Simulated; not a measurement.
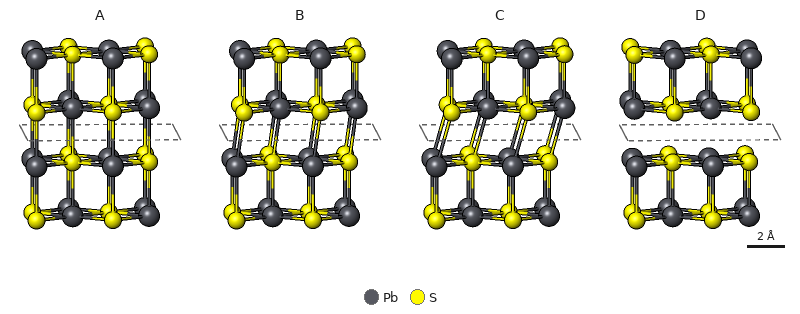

Frames of a one-coordinate scan of solid PbS (Fm-3m). A ball-and-stick model of the layers on both sides of the dashed plane, seen from the side, nearly along that plane.

Method: DFT PBE+D3(BJ), scalar-relativistic, plane waves, PAW. Set-up: plane-wave cutoff 420 eV; k-point mesh 8 × 8 × 3; occupations gaussian; smearing width 0.03 eV; no spin polarisation. Energies (free energies at the smearing named) are counted from the relaxed crystal.

> What is being scanned?

The crystal above a cut along the (0 0 1) plane of the conventional cell (between a plane of Pb/S below and one of Pb/S above, 2.97 Å apart) is slid rigidly by fractions of an in-plane lattice vector 4.20 Å long (a generalised stacking fault). In the frames the slip is 0.00 (A), 0.10 (B), 0.20 (C), 0.50 (D). One cut stands in each cell, which starts 11.9 Å high; nothing is relaxed, and the dashed outline marks the cut. Their energies are 0 mJ/m², 43 mJ/m², 149 mJ/m², 390 mJ/m².

Run times: 6 of the runs behind this (PBE+D3(BJ) single point; inputs of 8 atoms) took 5.9 to 17 s of wall time each (median 14 s), on 2 threads of Intel Xeon at 2.8 GHz (Skylake/Cascade Lake). The hosts were shared, and the program was a development build.
